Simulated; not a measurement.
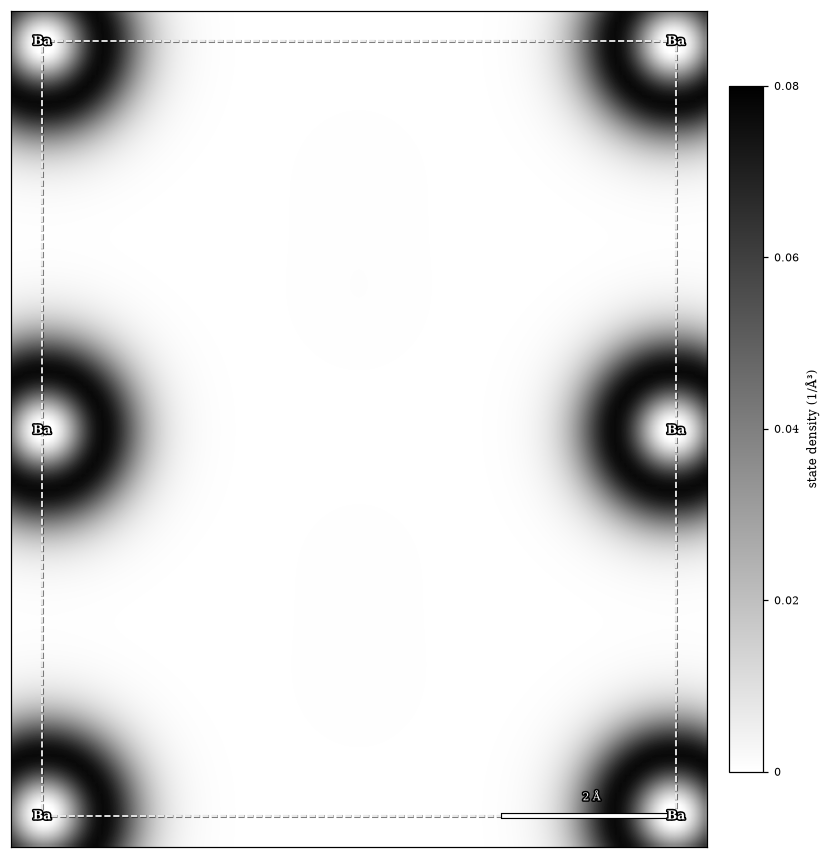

Figure. Ba. Density of the Kohn–Sham states from −14.31 to −13.84 eV about the Fermi level (a separate group of bands (semicore or deep states)), scaled to one electron a cell: a map on the (011) plane of the conventional cell.

Space group Cmcm. This isn't the usual form at ambient conditions. The cell comes from a database of computed structures, not from a measurement.

Method: DFT PBE, scalar-relativistic, plane waves, PAW.

The plotted fields are those of the smooth pseudo-waves, so they aren't physical inside the PAW spheres.

Input

```
crystal:
  lattice:
    - [3.59177373, -2.51690423, 0.0]
    - [3.59177373, 2.51690423, 0.0]
    - [0.0, 0.0, 7.19004518]
  atoms:
    - { symbol: Ba, position: [0.74677397, 0.25322603, 0.25] }
    - { symbol: Ba, position: [0.25322603, 0.74677397, 0.75] }
basis:
  ecutwfc: 420
  fft_grid_basis: typed
kpoints:
  mp_grid: { grid: [8, 8, 6] }
hamiltonian:
  xc: pbe
scf:
  occupations: { method: gaussian, width: 0.05 }
  n_extra_bands: 6
output:
  forces: true
  stress: false
  eigenvalues: true
  bader: false
  write_density: false
  volumetric_format: npy
  band_densities:
    - { e_range: [-0.25, 0.25] }
    - { e_range: [-1.2, 0.0] }
    - { e_range: [-14.31, -13.84] }
  dos:
    e_range: [-30, 8]
    de: 0.02
    method: { smearing: { sigma: 0.03, scheme: gaussian } }
    projected: { site_lists: { Ba: [Ba] } }
checkpoint:
  read: start.run
  write: ck
  compress: false
  write_wavefunctions: false
  write_every: 100000
```

Run with:

```sh
dft run input.yaml --threads 1 --pin off --max-ram 2560MiB --backend cpu --events-out ev --progress --plain --runs-dir out
```

The picture shows the conventional cell (a = 7.18 Å, b = 5.03 Å, c = 7.19 Å, α = 90.00°, β = 90.00°, γ = 90.00°).

What is the character of these states?

Answer. Löwdin projections on the PAW files' atomic orbitals give Ba 5p (over 95 %).
The group holds 12 electrons when full, in the cell of the calculation (2 atoms).

Of two timed runs behind this (inputs of 2 atoms), the shorter took 5.8 s of wall time and the longer 20 s, on one thread of Intel Xeon 6975P-C (Granite Rapids). The hosts were shared, so the times are rough. The program was a development build.
